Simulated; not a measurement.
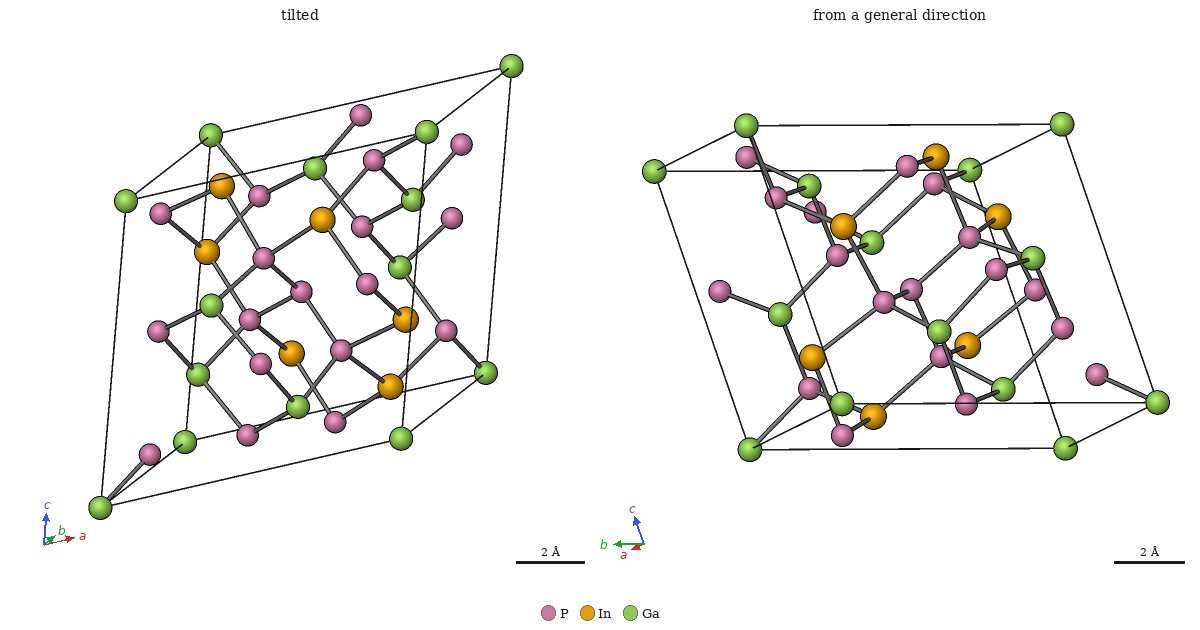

Crystal structure, ball-and-stick style, seen slightly off an axis and from a general direction. One supercell is framed, with atoms on its boundary repeated. The host is InGaP$_{2}$, in a cell of 28 sites, and the cell is neutral.

What kind of defect was put in?

Phosphorus on an indium site (an antisite). It is bonded to three P in a trigonal pyramidal arrangement at about 2.3 Å.

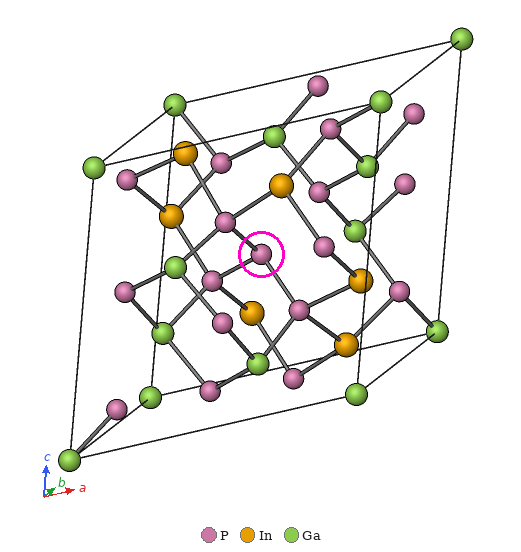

The same cell with a ring at the defect's site.

The atoms were relaxed in the host's cell with DFT PBE, scalar-relativistic, plane waves, PAW.

Cost: the PBE relaxation behind this (28 atoms in its input) took 2.1 min (wall time) on 4 threads of Arm Neoverse V2, with a peak memory of 2 GiB. The machine was shared, so the time is rough. The program was a development build.
